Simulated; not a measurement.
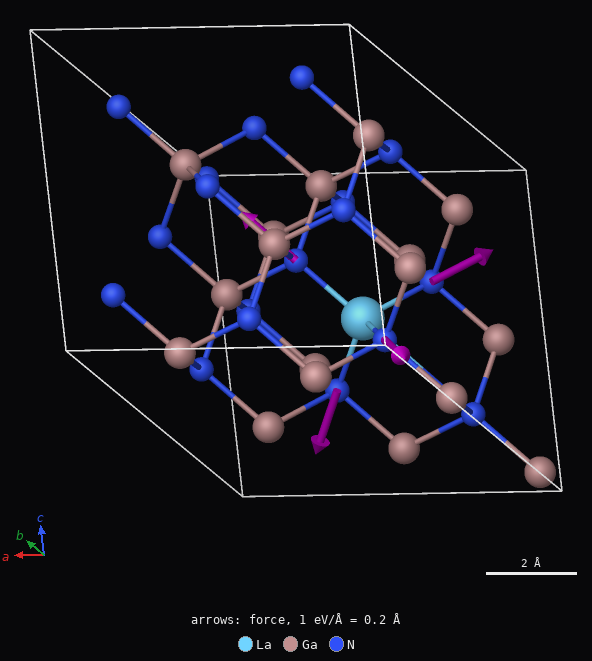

Starting geometry of a defect cell of composition LaGa₁₇N₁₈ with the computed forces as purple arrows. The picture is a ball-and-stick view of the cell of the calculation (origin shifted), seen from a free direction.

All numbers below come from DFT PBE, scalar-relativistic, plane waves, PAW. (plane-wave cutoff 420 eV; k-point mesh 2 × 2 × 2; occupations gaussian; smearing width 0.02 eV; mesh shifted by (0.5, 0.5, 0.5); no spin polarisation; atoms relaxed in a fixed cell; force threshold 0.03 eV/Å; at most 40 steps)

Question: What follows when this structure is relaxed?

Answer: It isn't relaxed: the largest force vector, on N atoms, is 8.74 eV/Å. The atoms end up moving mostly along the starting forces (cosine between the two patterns 0.92). The energy falls by 5.034 eV per cell of the calculation in 5 geometry steps. Largest force component: 8.4 eV/Å at the start, 0.03 eV/Å at the end. The largest move is that of an N atom, 0.38 Å along [1 1 1]. By element the largest moves are N 0.38 Å, Ga 0.10 Å, La 0.04 Å. The cell stays as it was. Near-neighbour distances that change, for instance: La–N 1.975 → 2.314 Å, La–N 1.967 → 2.284 Å, Ga–La 3.213 → 3.328 Å, Ga–La 3.213 → 3.280 Å. Bond angles that change, for instance: La–N–Ga 109.8° → 101.3°, La–N–Ga 109.2° → 100.9°, N–Ga–N 109.2° → 101.0°.

Limits of the set-up: the periodic images lie only 7.7 Å apart, so the values are limited by the cell's size.

Timing: the PBE relaxation behind this (36 atoms in its input) needed 35 s (wall time) on 8 threads of Arm Neoverse V1, with a peak memory of 1.1 GiB. The command was `dft run input.yaml --threads 8 --pin off --max-ram 16384MiB --backend cpu --events-out ev --progress --plain --runs-dir out`. The host was shared with other jobs. The program was a development build.
